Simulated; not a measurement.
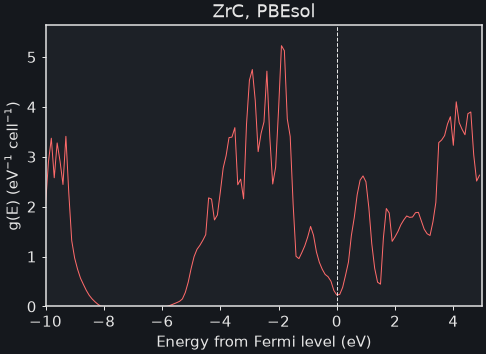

Density of states. Energies are counted from the Fermi level.

System: NiAs-type ZrC, space group P6_3/mmc (No. 194), 4 atoms in the cell.

```
Zr C
1.0
     3.39148    0.00000    0.00000
    -1.69574    2.93710    0.00000
     0.00000    0.00000    5.29005
Zr C
2 2
Direct
  0.66667 0.33333 0.75000
  0.33333 0.66667 0.25000
  0.00000 0.00000 0.50000
  0.00000 0.00000 0.00000
```

Method: PBEsol, all-electron LAPW, no spin polarisation, no spin-orbit coupling, 9×9×5 k mesh in the self-consistent step, Fermi-Dirac smearing of 0.05 eV.

> What is the density of states at the Fermi level?

It is a metal. The density of states at the Fermi level is about 0.34 per eV and cell (mean within 0.25 eV), or 0.084 per atom.

The density of states comes from the program's own step for it, whose mesh and broadening can differ from those of the self-consistent step. The cell is at −8 GPa in this functional. The usual form of ZrC is rocksalt.

Timing: the run behind this (4 atoms in its input) took 10 s (wall time) on 2 threads of Arm Neoverse V1, with a peak memory of 0.4 GiB. The host was shared, so the time is rough. The program was a development build.
